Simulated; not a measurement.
Input

```
crystal:
  lattice:
    - [3.8246790722, 0.0, 0.0]
    - [-1.9123395361, 3.3122692379, 0.0]
    - [0.0, 0.0, 32.3760079985]
  atoms:
    - { symbol: Se, position: [0.6666666667, 0.3333333333, 0.4505636622] }
    - { symbol: Sn, position: [0.0, 0.0, 0.5] }
    - { symbol: Se, position: [0.3333333333, 0.6666666667, 0.5494363378] }
  periodic: [true, true, false]
basis:
  ecutwfc: 420
kpoints:
  mp_grid: { grid: [6, 6, 1] }
  band_path:
    path:
      - [0, 0, 0]
      - [0.5, 0, 0]
      - [0.3333333333333, 0.3333333333333, 0]
      - [0, 0, 0]
    npoints: 3
hamiltonian:
  xc: hse06
  dispersion: d3bj
scf:
  occupations: { method: gaussian, width: 0.02 }
output:
  forces: true
  stress: true
  eigenvalues: true
  populations: true
  write_density: true
  write_potential: true
  elf: true
  volumetric_format: npy
```

Command:

```sh
dft run input.yaml --threads 2 --pin off --max-ram 5120MiB --backend cpu --events-out ev --progress --plain --runs-dir out
```

Not relaxed (largest force 0.5 eV/Å).

These are results of DFT HSE06+D3(BJ), scalar-relativistic, plane waves, PAW, not measurements.

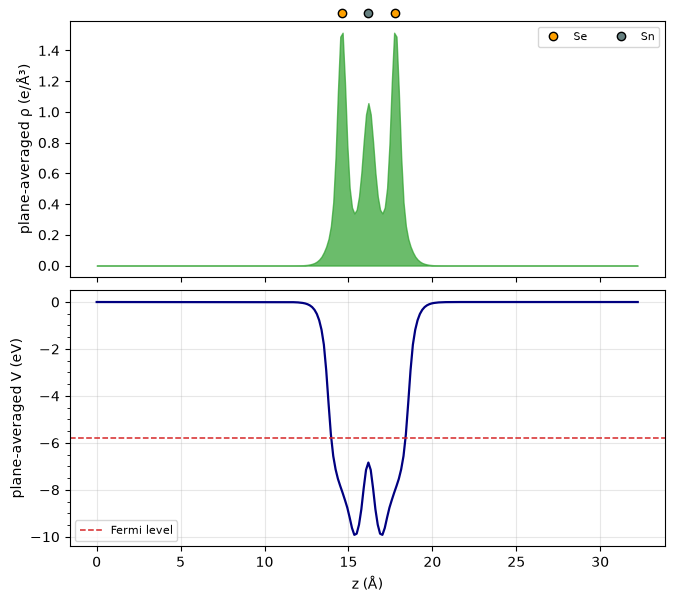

SnSe2 (slab). Plane average of the electrostatic potential energy of an electron and of the valence electron density across the slab. Circles mark the heights of the atoms.

Core electrons are frozen (PAW), and the valence fields are smoothed inside the atomic spheres.

> How far above the Fermi level of the calculation is the vacuum level?

5.8 eV. The slab has a gap, so where the Fermi level lies in it, or at its edge, is a convention, and this isn't a work function in the metallic sense.

> What are the slab's thickness and the vacuum gap?

The outermost nuclei are 3.2 Å apart, in 3 atomic planes; the rest of the cell's height, 29.2 Å, is vacuum.

Run time: the HSE06+D3(BJ) single point behind this (3 atoms in its input) took 6.9 min of wall time on 2 threads of Arm Neoverse V1, with a peak memory of 4.3 GiB. The host was shared, and the program was a development build.
